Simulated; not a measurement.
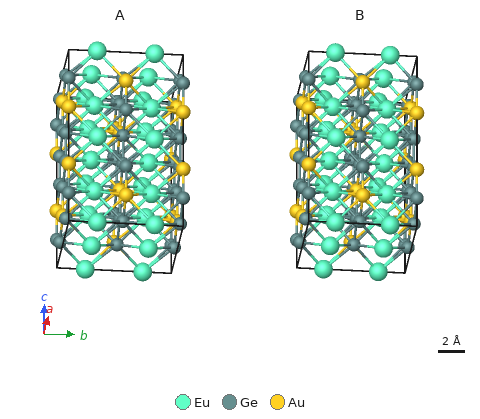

Two geometries of crystalline Eu$_{2}$Ge$_{3}$Au (set up in Fmmm), drawn at one scale. One is the start of a relaxation, the other its converged end. A ball-and-stick model of the conventional cell (4 times the calculation's cell), seen from a free direction. Lengths and directions refer to the drawn axes.

Level of theory: DFT PBEsol, scalar-relativistic, plane waves, PAW. (plane-wave cutoff 420 eV; k-point mesh 6 × 6 × 6; occupations gaussian; smearing width 0.05 eV; collinear spin; cell and atoms relaxed; force threshold 0.005 eV/Å; at most 80 steps)

Which geometry has the lower energy?

Answer. Structure B is the relaxed one. The energy falls by 22.5 meV per atom in 4 accepted moves (5 points after the start). The largest force component goes from 0.15 to 0.00043 eV/Å. The pressure goes from −3.36 to −0.01 GPa. The SCF was repeated once at an unchanged geometry on a basis and grid sized afresh for the cell, which shifted the energy by 0.6 meV per atom at most. The largest moves relative to the cell, 0.016 Å, are those of Eu atoms. By element the largest moves are Eu 0.016 Å, Ge 0.005 Å, Au 0.001 Å. The volume changes by −6.8 %, with a 8.605 → 8.544 Å (−0.7 %), b 9.032 → 8.546 Å (−5.4 %), c 14.904 → 14.780 Å (−0.8 %). Near-neighbour distances that change, for instance: Eu–Ge 3.326 → 3.223 Å, Eu–Ge 3.368 → 3.272 Å, Au–Eu 3.357 → 3.262 Å, Au–Eu 3.365 → 3.280 Å. The space group stays Fmmm (No. 69). Cost: 5.1 min on 8 threads of Arm Neoverse V2, with other jobs on the host, peak memory 3.3 GiB.

Limits of the set-up: 4f states are treated without a Hubbard U.
